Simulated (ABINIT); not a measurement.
BAs: geometry relaxation

- system: BAs (I-4m2, 2 atoms in the cell)
- method: Kohn-Sham DFT of a periodic cell, PBE, JTH PAW PBE v2.0, no spin polarisation (ABINIT 10.8.3)

The structure derives from an entry of the Crystallography Open Database. The geometry was changed: biaxial strain of -2 %.

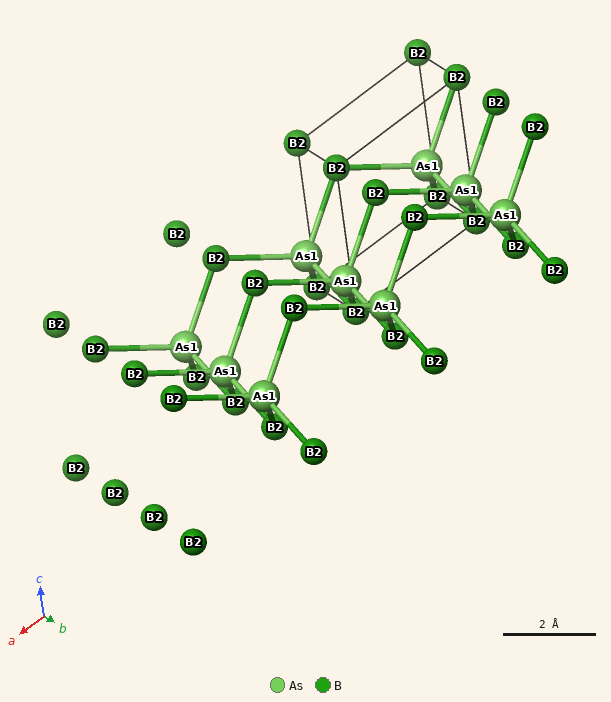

The starting structure (ball-and-stick view of the reduced cell, repeated 3 × 3 × 1, seen at an oblique angle; atoms are numbered from 1 in the order of the input). An atom can appear more than once, as a periodic image. Near neighbours in the periodic cell (some may lie outside the picture): As has 4 B at 2.04 Å; B has 4 As at 2.04 Å.

Input
```
# Pseudopotentials
pp_dirpath "./"
pseudos "As.GGA_PBE-JTH.xml, B.GGA_PBE-JTH.xml"

# Structure
acell 3.3442411969 3.3442411969 3.3102921119 Angstrom
rprim
     0.0000000000     0.6999285824     0.7142128391
     0.6999285824     0.0000000000     0.7142128391
     0.7071067812     0.7071067812     0.0000000000
ntypat 2
znucl 33 5
natom 2
typat 1 2
xred
     0.7500000000     0.7500000000     0.7500000000
     0.0000000000     0.0000000000     0.0000000000
chkprim 0
chksymtnons 0
tolsym 1.0e-6

# Plane-wave basis
ecut 408.170794 eV
pawecutdg 30.0
pawxcdev 0
pawovlp -1

# k points
kptopt 1
ngkpt 8 8 8
nshiftk 1
shiftk 0.0 0.0 0.0

# Exchange and correlation
ixc 11

# Bands and occupations
nband 13
occopt 3
tsmear 0.00183747

# SCF cycle
nstep 100
tolvrs 1.0e-9

# Output
iomode 3
prtwf 0
prtden 0
prteig 0
prtebands 0

# Relaxation
ionmov 15
ntime 60
tolmxf 0.0001
```

Machine: 1 thread of Arm Neoverse V1, 24 GiB of memory available, shared host.

Launched with:
```bash
abinit run.abi > log 2>&1
```

The program's output
```
.Version 10.8.3 of ABINIT
 Symmetries : space group I-4 m 2 (#119); Bravais tI (body-center tetrag.)
================================================================================
 Values of the parameters that define the memory need of the present run
     intxc =       0    ionmov =      15      iscf =      17    lmnmax =      18
     lnmax =       6     mgfft =      24  mpssoang =       3    mqgrid =    3001
     natom =       2  nloc_mem =       2    nspden =       1   nspinor =       1
    nsppol =       1      nsym =       8    n1xccc =       1    ntypat =       2
    occopt =       3   xclevel =       2
       mpw =         509          nfft =       13824          nkpt =          59
 PAW method is used; the additional fine FFT grid is defined by:
   mgfftf=        32    nfftf =     32768
================================================================================
================================================================================

--------------------------------------------------------------------------------
------------- Echo of variables that govern the present computation ------------
--------------------------------------------------------------------------------
 -outvars: echo values of preprocessed input variables --------
            acell      6.3196999611E+00  6.3196999611E+00  6.2555454882E+00 Bohr
              amu      7.49215900E+01  1.08110000E+01
          chkprim           0
      chksymtnons           0
             ecut      1.50000000E+01 Hartree
           ionmov          15
                       outvar_i_n : Printing only first  50 k-points.
              ixc          11
                       outvar_i_n : Printing only first  50 k-points.
         kptrlatt        8    0    0      0    8    0      0    0    8
          kptrlen      5.00443639E+01
            natom           2
            nband          13
            ngfft          24      24      24
          ngfftdg          32      32      32
             nkpt          59
            nstep         100
             nsym           8
            ntime          60
           ntypat           2
                       prtocc : prtvol=0, do not print more k-points.
           occopt           3
        pawecutdg      3.00000000E+01 Hartree
          pawovlp     -1.0000000000E+00
         pawxcdev           0
           prtden           0
        prtebands           0
           prteig           0
            prtwf           0
            rprim      0.0000000000E+00  6.9992858240E-01  7.1421283910E-01
                       6.9992858240E-01  0.0000000000E+00  7.1421283910E-01
                       7.0710678120E-01  7.0710678120E-01  0.0000000000E+00
          spgroup         119
           tolmxf      1.00000000E-04
           tolsym      1.00000000E-06
           tolvrs      1.00000000E-09
           tsmear      1.83747000E-03 Hartree
            typat      1  2
           useylm           1
                       outvars : Printing only first  50 k-points.
           xangst      3.5110950002E+00  3.5110950002E+00  3.5827499998E+00
                       0.0000000000E+00  0.0000000000E+00  0.0000000000E+00
            xcart      6.6350079524E+00  6.6350079524E+00  6.7704162772E+00
                       0.0000000000E+00  0.0000000000E+00  0.0000000000E+00
             xred      7.5000000000E-01  7.5000000000E-01  7.5000000000E-01
                       0.0000000000E+00  0.0000000000E+00  0.0000000000E+00
            znucl       33.00000    5.00000

================================================================================

 chkinp: Checking input parameters for consistency.

================================================================================
== DATASET  1 ==================================================================

--- !DatasetInfo
iteration_state: {dtset: 1, }
dimensions: {natom: 2, nkpt: 59, mband: 13, nsppol: 1, nspinor: 1, nspden: 1, mpw: 509, }
cutoff_energies: {ecut:  15.0, pawecutdg:  30.0, }
electrons: {nelect:   1.80000000E+01, charge:   0.00000000E+00, occopt:   3.00000000E+00, tsmear:   1.83747000E-03, }
meta: {optdriver: 0, ionmov: 15, optcell: 0, iscf: 17, paral_kgb: 0, }
...

 Exchange-correlation functional for the present dataset will be:
  GGA: Perdew-Burke-Ernzerhof functional - ixc=11
  J.P.Perdew, K.Burke, M.Ernzerhof, PRL 77, 3865 (1996)

 Real(R)+Recip(G) space primitive vectors, cartesian coordinates (Bohr,Bohr^-1):
 R(1)=  0.0000000  4.4233386  4.5136109  G(1)= -0.1130368  0.1130368  0.1107761
 R(2)=  4.4233386  0.0000000  4.5136109  G(2)=  0.1130368 -0.1130368  0.1107761
 R(3)=  4.4233386  4.4233386  0.0000000  G(3)=  0.1130368  0.1130368 -0.1107761
 Unit cell volume ucvol=  1.7662594E+02 bohr^3
 Angles (23,13,12)=  6.03352448E+01  6.03352448E+01  5.93295104E+01 degrees

 Coarse grid specifications (used for wave-functions):

 getcut: wavevector=  0.0000  0.0000  0.0000  ngfft=  24  24  24
         ecut(hartree)=     15.000   => boxcut(ratio)=   2.17868

 Fine grid specifications (used for densities):

 getcut: wavevector=  0.0000  0.0000  0.0000  ngfft=  32  32  32
         ecut(hartree)=     30.000   => boxcut(ratio)=   2.05408

--- Pseudopotential description ------------------------------------------------
- pspini: atom type   1  psp file is ./As.GGA_PBE-JTH.xml
 Pseudopotential format is: paw10
 basis_size (lnmax)=  6 (lmn_size= 18), orbitals=   0   0   1   1   2   2
 Spheres core radius: rc_sph= 2.10391912
 Shapefunction is BESSEL type: shapef(r,l)=aa(1,l)*jl(q(1,l)*r)+aa(2,l)*jl(q(2,l)*r)
 Radius for shape functions =  1.70360438
 Compensation charge density is not taken into account in XC energy/potential

- pspini: atom type   2  psp file is ./B.GGA_PBE-JTH.xml
 Pseudopotential format is: paw10
 basis_size (lnmax)=  4 (lmn_size=  8), orbitals=   0   0   1   1
 Spheres core radius: rc_sph= 1.70616958
 Shapefunction is SIN type: shapef(r)=[sin(pi*r/rshp)/(pi*r/rshp)]**2
 Radius for shape functions =  1.40269776
 Compensation charge density is not taken into account in XC energy/potential

   4.97343271E+02                                ecore*ucvol(ha*bohr**3)
--------------------------------------------------------------------------------

================================================================================

=== [ionmov=15] Fast inertial relaxation engine
================================================================================

--- Iteration: ( 1/60) Internal Cycle: (1/1)
--------------------------------------------------------------------------------

---SELF-CONSISTENT-FIELD CONVERGENCE--------------------------------------------

--- !BeginCycle
iteration_state: {dtset: 1, itime: 1, icycle: 1, }
solver: {iscf: 17, nstep: 100, nline: 4, wfoptalg: 10, }
tolerances: {tolvrs: 1.00E-09, }
...

     iter   Etot(hartree)      deltaE(h)  residm     nres2
 ETOT  1  -116.20146530711    -1.162E+02 3.393E+01 4.036E+00
 ETOT  2  -116.73374697747    -5.323E-01 4.377E-02 7.289E-01
 ETOT  3  -116.73132699389     2.420E-03 8.739E-03 1.385E-01
 ETOT  4  -116.73101103185     3.160E-04 1.769E-03 4.044E-03
 ETOT  5  -116.73104050743    -2.948E-05 1.155E-03 6.987E-04
 ETOT  6  -116.73105136574    -1.086E-05 4.279E-05 8.686E-05
 ETOT  7  -116.73105107806     2.877E-07 3.139E-05 4.403E-06
 ETOT  8  -116.73105110814    -3.009E-08 1.327E-06 1.151E-06
 ETOT  9  -116.73105110458     3.569E-09 8.104E-07 1.237E-07
 ETOT 10  -116.73105110441     1.662E-10 8.101E-08 1.557E-08
 ETOT 11  -116.73105110434     7.260E-11 2.124E-08 1.364E-09
 ETOT 12  -116.73105110433     3.041E-12 5.036E-09 3.225E-10

 At SCF step   12       nres2   =  3.22E-10 < tolvrs=  1.00E-09 =>converged.

 Cartesian components of stress tensor (hartree/bohr^3)
  sigma(1 1)= -3.58997073E-04  sigma(3 2)= -2.36624882E-13
  sigma(2 2)= -3.58997073E-04  sigma(3 1)= -2.36625624E-13
  sigma(3 3)= -2.06910760E-04  sigma(2 1)=  4.82907034E-13

--- !ResultsGS
iteration_state: {dtset: 1, itime: 1, icycle: 1, }
comment   : Summary of ground state results
lattice_vectors:
- [  0.0000000,   4.4233386,   4.5136109, ]
- [  4.4233386,   0.0000000,   4.5136109, ]
- [  4.4233386,   4.4233386,   0.0000000, ]
lattice_lengths: [   6.31970,    6.31970,    6.25555, ]
lattice_angles: [ 60.335,  60.335,  59.330, ] # degrees, (23, 13, 12)
lattice_volume:   1.7662594E+02
convergence: {deltae:  3.041E-12, res2:  3.225E-10, residm:  5.036E-09, diffor: null, }
etotal    :  -1.16731051E+02
entropy   :   0.00000000E+00
fermie    :   2.97978581E-01
cartesian_stress_tensor: # hartree/bohr^3
- [ -3.58997073E-04,   4.82907034E-13,  -2.36625624E-13, ]
- [  4.82907034E-13,  -3.58997073E-04,  -2.36624882E-13, ]
- [ -2.36625624E-13,  -2.36624882E-13,  -2.06910760E-04, ]
pressure_GPa:   9.0705E+00
xred      :
- [  7.5000E-01,   7.5000E-01,   7.5000E-01, As]
- [  0.0000E+00,   0.0000E+00,   0.0000E+00,  B]
cartesian_forces: # hartree/bohr
- [  4.56551959E-28,  -4.56551959E-28,   8.05357655E-28, ]
- [ -4.56551959E-28,   4.56551959E-28,  -8.05357655E-28, ]
force_length_stats: {min:   1.03222107E-27, max:   1.03222107E-27, mean:   1.03222107E-27, }
...

 Integrated electronic density in atomic spheres:
 ------------------------------------------------
 Atom  Sphere_radius  Integrated_density
    1        2.10392         12.83676053
    2        1.70617          1.81553943

---OUTPUT-----------------------------------------------------------------------

 Cartesian coordinates (xcart) [bohr]
  6.63500795236627E+00  6.63500795236627E+00  6.77041627723649E+00
  0.00000000000000E+00  0.00000000000000E+00  0.00000000000000E+00
 Reduced coordinates (xred)
  7.50000000000000E-01  7.50000000000000E-01  7.50000000000000E-01
  0.00000000000000E+00  0.00000000000000E+00  0.00000000000000E+00
 Cartesian forces (fcart) [Ha/bohr]; max,rms= 8.05358E-28 5.95953E-28 (free atoms)
  4.56551958603369E-28 -4.56551958603369E-28  8.05357655070694E-28
 -4.56551958603369E-28  4.56551958603369E-28 -8.05357655070694E-28
 Gradient of E wrt nuclear positions in reduced coordinates (gred)
 -1.61558713389263E-27 -5.65455496862421E-27  2.32166377346539E-44
  1.61558713389263E-27  5.65455496862421E-27 -2.32166377346539E-44
 Cartesian velocities (vel) [bohr*Ha/hbar]; max,rms= 0.00000E+00 0.00000E+00 (free atoms)
  0.00000000000000E+00  0.00000000000000E+00  0.00000000000000E+00
  0.00000000000000E+00  0.00000000000000E+00  0.00000000000000E+00
 Kinetic energy of ions (ekin) [Ha]=  0.00000000000000E+00
 Scale of Primitive Cell (acell) [bohr]
  6.31969996111904E+00  6.31969996111904E+00  6.25554548824388E+00
 Real space primitive translations (rprimd) [bohr]
  0.00000000000000E+00  4.42333863497939E+00  4.51361085149099E+00
  4.42333863497939E+00  0.00000000000000E+00  4.51361085149099E+00
  4.42333863484231E+00  4.42333863484231E+00  0.00000000000000E+00
 Total energy (etotal) [Ha]= -1.16731051104334E+02

 At Broyd/MD step   1, gradients are converged :
  max grad (force/stress) = 8.0536E-28 < tolmxf= 1.0000E-04 ha/bohr (free atoms)

================================================================================

 ----iterations are completed or convergence reached----

 Mean square residual over all n,k,spin=   14.710E-12; max=  50.359E-10
 reduced coordinates (array xred) for    2 atoms
       0.750000000000      0.750000000000      0.750000000000
       0.000000000000      0.000000000000      0.000000000000
 rms dE/dt=  1.0408E-26; max dE/dt=  3.2312E-27; dE/dt below (all hartree)
    1       0.000000000000     -0.000000000000      0.000000000000
    2       0.000000000000     -0.000000000000      0.000000000000

 cartesian coordinates (angstrom) at end:
    1      3.51109500017044     3.51109500017044     3.58274999980970
    2      0.00000000000000     0.00000000000000     0.00000000000000

 cartesian forces (hartree/bohr) at end:
    1      0.00000000000000    -0.00000000000000     0.00000000000000
    2     -0.00000000000000     0.00000000000000    -0.00000000000000
 frms,max,avg= 5.9595311E-28 8.0535766E-28   0.000E+00  0.000E+00  0.000E+00 h/b

 cartesian forces (eV/Angstrom) at end:
    1      0.00000000000000    -0.00000000000000     0.00000000000000
    2     -0.00000000000000     0.00000000000000    -0.00000000000000
 frms,max,avg= 3.0645141E-26 4.1413156E-26   0.000E+00  0.000E+00  0.000E+00 e/A
 length scales=  6.319699961119  6.319699961119  6.255545488244 bohr
              =  3.344241196900  3.344241196900  3.310292111900 angstroms
 Fermi (or HOMO) energy (hartree) =   0.29798   Average Vxc (hartree)=  -0.38977
 Eigenvalues (hartree) for nkpt=  59  k points:
 kpt#   1, nband= 13, wtk=  0.00195, kpt=  0.0000  0.0000  0.0000 (reduced coord)
  -1.03982   -1.03967   -1.03967   -1.03897   -1.03887   -0.30214    0.27274    0.28029
   0.28029    0.39845    0.39845    0.40326    0.46772
      occupation numbers for kpt#   1
   2.00000    2.00000    2.00000    2.00000    2.00000    2.00000    2.00000    1.99987
   1.99987    0.00000    0.00000    0.00000    0.00000
 prteigrs : prtvol=0 or 1, do not print more k-points.

--- !EnergyTerms
iteration_state     : {dtset: 1, itime: 1, icycle: 1, }
comment             : Components of total free energy in Hartree
kinetic             :  5.75751586233890E+00
hartree             :  3.27916460496632E+01
xc                  : -3.31168633343796E+00
Ewald energy        : -6.42824590439047E+01
psp_core            :  2.81579971213454E+00
local_psp           : -8.89561253074367E+01
PAW spherical_terms : -1.54573982068044E+00
internal            : -1.16731048881323E+02
'-kT*entropy'       : -2.10321180986636E-08
total_energy        : -1.16731048902355E+02
total_energy_eV     : -3.17641365858048E+03
...

--- !EnergyTermsDC
iteration_state     : {dtset: 1, itime: 1, icycle: 1, }
comment             : '"Double-counting" decomposition of free energy'
band_energy         : -1.01534182924446E+01
Ewald energy        : -6.42824590439047E+01
psp_core            :  2.81579971213454E+00
xc_dc               : -3.18701270447982E+01
PAW spherical_terms : -1.32408464142887E+01
internal            : -1.16731051083302E+02
'-kT*entropy'       : -2.10321180986636E-08
total_energy_dc     : -1.16731051104334E+02
total_energy_dc_eV  : -3.17641371849937E+03
...

--- !EnergyTermsWithPAWCore
iteration_state     : {dtset: 1, itime: 1, icycle: 1, }
comment             : 'Components of total free energy, including PAW core contributions'
Total energy        : -2.28582691814925E+03
Total energy DC     : -2.28582692035123E+03
Total energy (eV)   : -6.22005191612196E+04
Total energy DC (eV): -6.22005192211385E+04
...

 Cartesian components of stress tensor (hartree/bohr^3)
  sigma(1 1)= -3.58997073E-04  sigma(3 2)= -2.36624882E-13
  sigma(2 2)= -3.58997073E-04  sigma(3 1)= -2.36625624E-13
  sigma(3 3)= -2.06910760E-04  sigma(2 1)=  4.82907034E-13

-Cartesian components of stress tensor (GPa)         [Pressure=  9.0705E+00 GPa]
- sigma(1 1)= -1.05620585E+01  sigma(3 2)= -6.96174438E-09
- sigma(2 2)= -1.05620585E+01  sigma(3 1)= -6.96176621E-09
- sigma(3 3)= -6.08752472E+00  sigma(2 1)=  1.42076154E-08

== END DATASET(S) ==============================================================
================================================================================

 -outvars: echo values of variables after computation  --------
            acell      6.3196999611E+00  6.3196999611E+00  6.2555454882E+00 Bohr
           etotal     -1.1673105110E+02
            fcart      4.5655195860E-28 -4.5655195860E-28  8.0535765507E-28
                      -4.5655195860E-28  4.5655195860E-28 -8.0535765507E-28
            rprim      0.0000000000E+00  6.9992858240E-01  7.1421283910E-01
                       6.9992858240E-01  0.0000000000E+00  7.1421283910E-01
                       7.0710678120E-01  7.0710678120E-01  0.0000000000E+00
           strten     -3.5899707319E-04 -3.5899707319E-04 -2.0691075962E-04
                      -2.3662488192E-13 -2.3662562394E-13  4.8290703359E-13
           xangst      3.5110950002E+00  3.5110950002E+00  3.5827499998E+00
                       0.0000000000E+00  0.0000000000E+00  0.0000000000E+00
             xred      7.5000000000E-01  7.5000000000E-01  7.5000000000E-01
                       0.0000000000E+00  0.0000000000E+00  0.0000000000E+00
 Calculation completed.
```

Summary

- outcome: converged
- space group (tolerance 0.01 Å): I-4m2 (119)
- electrons treated: 18
- free energy: −3176.4137 eV
- Fermi energy: 8.108 eV
- gap on the k-point mesh: 1.00 eV
- pressure: 9.07 GPa
- final volume: 26.17 Å³
- largest force (length of the vector): under 0.001 eV/Å
- wall time: 15 s
- peak memory: 0.09 GiB

The cell is under a pressure of 9.1 GPa at this level, so it is not at its volume of zero pressure.
